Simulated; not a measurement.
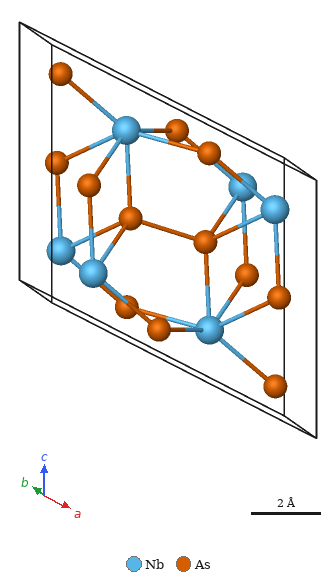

Lattice vibrations of solid NbAs₂, at the zone centre. A ball-and-stick model of the conventional cell (2 times the calculation's cell), seen from a free direction. Lengths and directions refer to the drawn axes.

Method: DFT LDA, scalar-relativistic, plane waves, PAW. (plane-wave cutoff 420 eV; k-point mesh 12 × 12 × 6; occupations fermi dirac; smearing width 0.15 eV; no spin polarisation)

The frequencies depend somewhat on the k-mesh and the smearing.

> Give the spectrum at this point.

The calculation's cell holds 6 atoms, so there are 15 optical modes, in 15 levels. The optical modes span 4B_u + 6A_g + 2A_u + 3B_g. No level is unstable.

```
level  symmetry  frequency (cm⁻¹)         activity
    1       B_u               133  infrared-active
    2       A_g               135     Raman-active
    3       A_u               148  infrared-active
    4       B_g               149     Raman-active
    5       B_g               166     Raman-active
    6       A_g               181     Raman-active
    7       B_u               193  infrared-active
    8       A_g               213     Raman-active
    9       B_g               223     Raman-active
   10       A_g               238     Raman-active
   11       A_u               241  infrared-active
   12       A_g               272     Raman-active
   13       B_u               273  infrared-active
   14       B_u               292  infrared-active
   15       A_g               298     Raman-active
```

In this calculation the crystal has no gap, so free carriers would screen its infrared response.

The modes drawn as arrows, 6 of the levels:

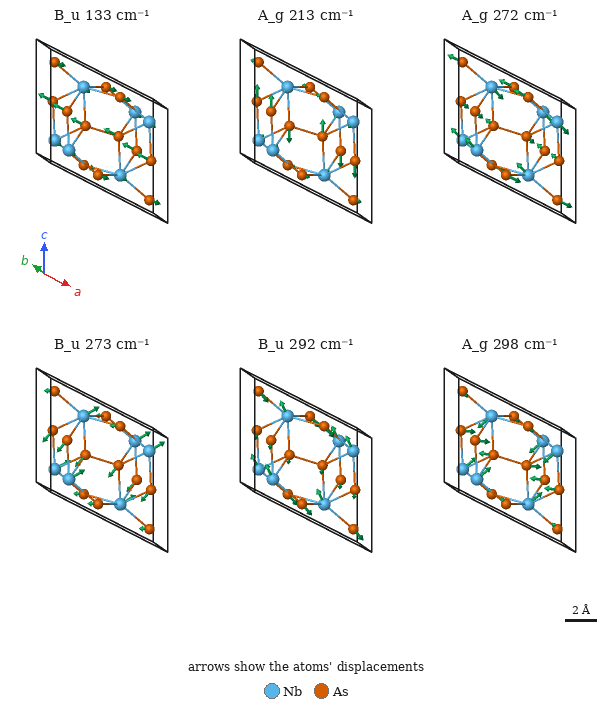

Time and hardware: a run of the LDA phonon calculation behind this needed 11 min of wall time on 2 threads of virtual AMD Turin (Zen 5), with a peak memory of 3.9 GiB. The command was `dft run input.yaml --threads 2 --pin off --max-ram 6144MiB --backend cpu --events-out ev --progress --plain --runs-dir out`. The host was shared, and the program was a development build.
